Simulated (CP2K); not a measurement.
# Energy of GdTe along an even scaling of the cell

System: GdTe (Fm-3m, 2 atoms in the cell).
Method: Kohn-Sham DFT of a periodic cell, PBE, GTH-PBE with UZH-DZVP basis, spin-polarised (CP2K 2026.2).

The 6 runs differ only in the geometry, by an even scaling of the cell at fixed fractional positions. The structure derives from a Materials Project entry.

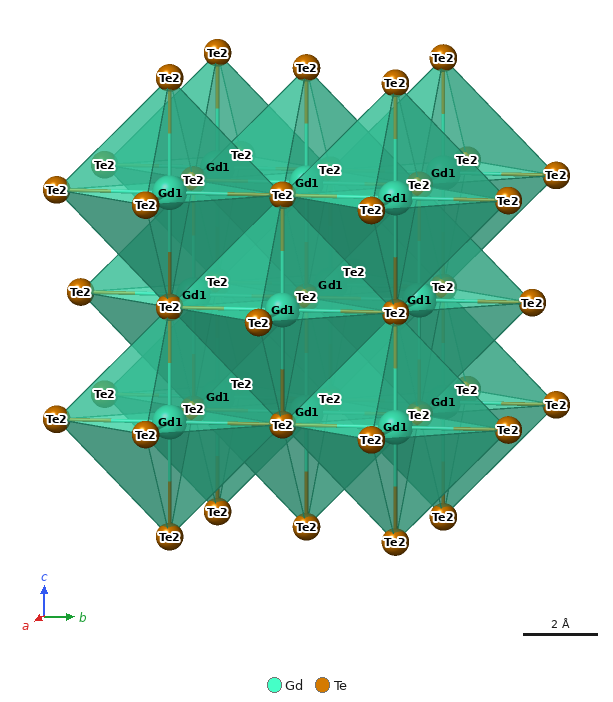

Figure 1. The structure of run 4 (polyhedral view of the cell 4 times as large as that of the calculation, set on its symmetry axes, seen slightly off an axis; polyhedra are completed across the faces of the cell; atoms are numbered from 1 in the order of the input).

## Input of run 4
```
&GLOBAL
  PROJECT gdte_eos
  RUN_TYPE ENERGY_FORCE
  PRINT_LEVEL LOW
&END GLOBAL
&FORCE_EVAL
  METHOD QS
  STRESS_TENSOR ANALYTICAL
  &DFT
    BASIS_SET_FILE_NAME BASIS_MOLOPT_UCL
    BASIS_SET_FILE_NAME BASIS_MOLOPT_UZH
    POTENTIAL_FILE_NAME GTH_POTENTIALS
    UKS T
    MULTIPLICITY 9
    WFN_RESTART_FILE_NAME previous-RESTART.kp
    &MGRID
      CUTOFF 450
      REL_CUTOFF 60
      NGRIDS 4
    &END MGRID
    &QS
      METHOD GPW
      EPS_DEFAULT 1.0E-10
    &END QS
    &KPOINTS
      SCHEME MONKHORST-PACK 7 7 7
      GAMMA_CENTERED T
      SYMMETRY T
      SYMMETRY_BACKEND SPGLIB
    &END KPOINTS
    &SCF
      SCF_GUESS RESTART
      EPS_SCF 1.0E-6
      MAX_SCF 150
      ADDED_MOS 15 23
      CHOLESKY OFF
      EPS_EIGVAL 1.0E-7
      &DIAGONALIZATION ON
        ALGORITHM STANDARD
      &END DIAGONALIZATION
      &MIXING ON
        METHOD BROYDEN_MIXING
        ALPHA 0.2
        BETA 1.5
        NBUFFER 10
      &END MIXING
      &SMEAR ON
        METHOD FERMI_DIRAC
        ELECTRONIC_TEMPERATURE [K] 580.226
      &END SMEAR
    &END SCF
    &XC
      &XC_FUNCTIONAL PBE
      &END XC_FUNCTIONAL
    &END XC
    &PRINT
      &KPOINTS ON
      &END KPOINTS
      &MULLIKEN ON
      &END MULLIKEN
      &MO ON
        ENERGIES T
        OCCUPATION_NUMBERS T
        &EACH
          QS_SCF 0
        &END EACH
        ADD_LAST NUMERIC
      &END MO
    &END PRINT
  &END DFT
  &SUBSYS
    &CELL
      ABC 4.4315014900 4.4315014901 4.4315014901
      ALPHA_BETA_GAMMA 59.9999999994 59.9999999992 59.9999999992
      PERIODIC XYZ
    &END CELL
    &COORD
      SCALED
      Gd  0.0000000000 0.0000000000 0.0000000000
      Te  0.5000000000 0.5000000000 0.5000000000
    &END COORD
    &KIND Gd
      BASIS_SET DZVP-MOLOPT-SR-GTH-q18
      POTENTIAL GTH-PBE-q18
      MAGNETIZATION 7.0
    &END KIND
    &KIND Te
      BASIS_SET DZVP-MOLOPT-PBE-GTH-q6
      POTENTIAL GTH-PBE-q6
      POTENTIAL_FILE_NAME POTENTIAL_UZH
    &END KIND
    &PRINT
      &ATOMIC_COORDINATES ON
      &END ATOMIC_COORDINATES
      &CELL ON
      &END CELL
    &END PRINT
  &END SUBSYS
  &PRINT
    &FORCES ON
    &END FORCES
    &STRESS_TENSOR ON
    &END STRESS_TENSOR
  &END PRINT
&END FORCE_EVAL
```

Command:
```bash
OMP_NUM_THREADS=4 cp2k.psmp -i gdte_eos.inp -o gdte_eos.out
```

Lattice vectors (Å) and fractional positions of run 4:
```
   4.431501    0.000000    0.000000
   2.215751    3.837793    0.000000
   2.215751    1.279264    3.618306
Gd  0.000000  0.000000  0.000000
Te  0.500000  0.500000  0.500000
```

Run 3 has the same physical settings and fractional positions; its lattice vectors (Å) are:
```
   4.372799    0.000000    0.000000
   2.186400    3.786955    0.000000
   2.186400    1.262318    3.570376
```

## Results, with one run withheld

```tsv
run	volume per atom (Å³)	free energy per atom, from the lowest run given (meV)	pressure (GPa)
1	28.355	25.76	4.86
2	28.959	10.75	3.14
3	29.562	?	?
4	30.769	0.00	−1.01
5	31.372	5.93	−2.12
6	31.975	15.80	−3.11
```

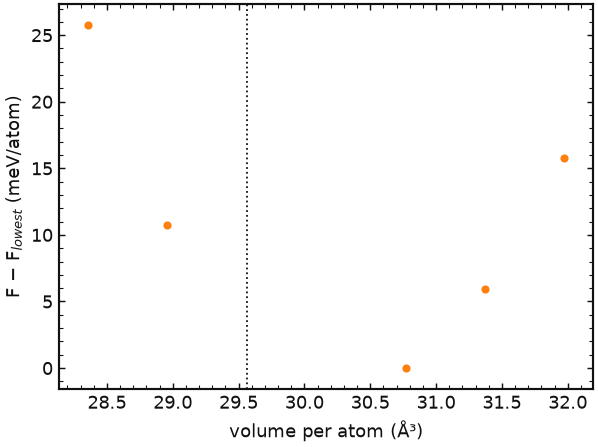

Figure 2. Free energy per atom of the runs given; the dotted line marks run 3.

Fit the runs given and predict run 3.

A cubic polynomial in V^(−2/3) (the Birch–Murnaghan form), fitted to the 5 runs given, misses them by under 0.01 meV per atom. With x = V^(−2/3) − 0.10304 Å⁻², it reads F = −1.5829 + 216.47 x + 1.2877e+06 x² + 2.8938e+06 x³ (meV per atom). At run 3 it gives 1.88 meV per atom, and the run itself gives 1.87. The slope of the fit gives a pressure −dF/dV of 1.60 GPa there, and the run prints 1.60 GPa. The fit has its minimum at 30.271 Å³ per atom, where V d²F/dV² gives 64.2 GPa: the bulk modulus at this level, since symmetry fixes the shape and the positions.

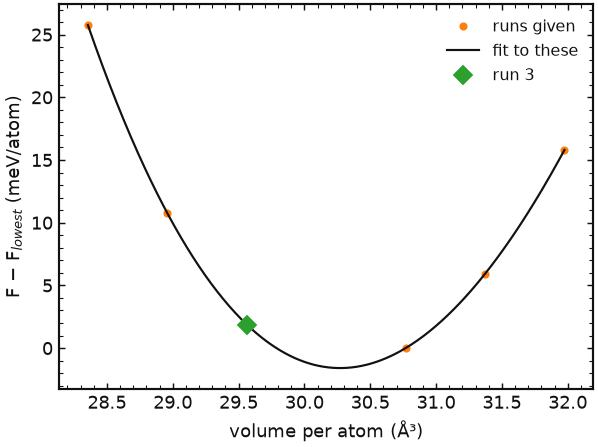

Figure 3. The fit and the withheld run.

## Some lines of the output (run 3)
```
[...]
                        Smear method:                                FERMI_DIRAC
  Step     Update method      Time    Convergence         Total energy    Change
  Fermi energy:                                                 0.32867729468948
  Total energy:                                              -116.22298939296401
  Total energy (extrapolated to T->0):                       -116.22284324065454
 MO| E(Fermi):            0.328677 a.u.          8.943764 eV
 MO| Band gap:            0.211735 a.u.          5.761594 eV
 MO| Band gap:            0.154394 a.u.          4.201280 eV
 MO| Band gap:            0.090094 a.u.          2.451569 eV
 MO| Band gap:            0.111910 a.u.          3.045218 eV
 MO| Band gap:            0.051974 a.u.          1.414279 eV
 MO| Band gap:            0.082586 a.u.          2.247267 eV
 MO| Band gap:            0.143148 a.u.          3.895264 eV
 MO| Band gap:            0.207879 a.u.          5.656678 eV
```

Cost: 6 timed runs behind this (PBE single point; inputs of 2 atoms) took 99 s to 4.3 min of wall time each (median 2.9 min), on 4 threads of Arm Neoverse V1. The hosts were shared, so the times are rough.
